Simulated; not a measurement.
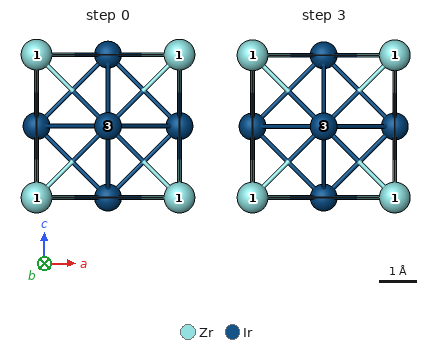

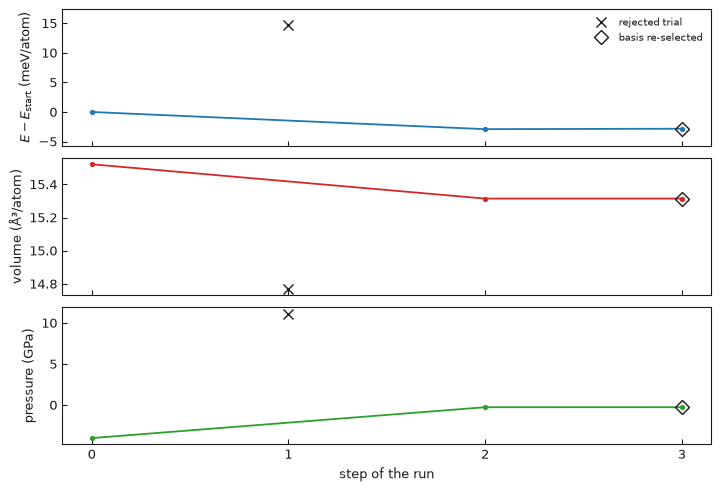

First and last geometry of a relaxation of crystalline ZrIr3 (set up in Pm-3m) (coarse preliminary run), with the history of the run. Style: ball-and-stick. Shown: the cell of the calculation, along the b axis.

Computed with DFT PBE+D3(BJ), scalar-relativistic, plane waves, PAW.

Input file:
```yaml
crystal:
  lattice:
    - [3.95968413, 0.0, 0.0]
    - [0.0, 3.95968413, 0.0]
    - [0.0, 0.0, 3.95968413]
  atoms:
    - { symbol: Zr, position: [0.0, 0.0, 0.0] }
    - { symbol: Ir, position: [0.5, 0.5, 0.0] }
    - { symbol: Ir, position: [0.5, 0.0, 0.5] }
    - { symbol: Ir, position: [0.0, 0.5, 0.5] }
basis:
  ecutwfc: 420
kpoints:
  mp_grid: { grid: [4, 4, 4] }
hamiltonian:
  xc: pbe
  dispersion: d3bj
scf:
  occupations: { method: gaussian, width: 0.1 }
  lower_state_search: "off"
output:
  forces: true
  stress: true
  eigenvalues: true
relax:
  adjacent_minimum: "off"
  f_tol: 0.04
  max_steps: 70
  cell: { stress_tol: 0.4 }
```

Launched with:
```bash
dft run input.yaml --threads 1 --pin off --max-ram 2048MiB --backend cpu --events-out ev --progress --plain --runs-dir out
```

> What do the curves and the structures tell?

It converged. Over 1 accepted move (3 points after the start) the energy falls by 2.8 meV per atom. All forces vanish by symmetry, so only the cell relaxes. Pressure: −4.03 GPa at the start and −0.27 GPa at the end. The line search rejected the trial step at point 1 of the run, counted from 0. The SCF was repeated once at an unchanged geometry on a basis and grid sized afresh for the cell, which shifted the energy by 0.1 meV per atom at most. No atom moves by more than 0.005 Å relative to the cell. The volume changes by −1.3 %, with a = b = c 3.960 → 3.942 Å (−0.4 %). Among the contacts that change: Ir2–Ir3 2.800 → 2.787 Å, Zr1–Ir2 2.800 → 2.787 Å. The space group stays Pm-3m (No. 221).

Limits of the set-up: the k-point mesh is coarse for a cell with partly filled bands.

Time and hardware: the PBE+D3(BJ) cell relaxation behind this (4 atoms in its input) took 6.3 s of wall time on one thread of Arm Neoverse V1, with a peak memory of 0.32 GiB. The host was shared, and the program was a development build.
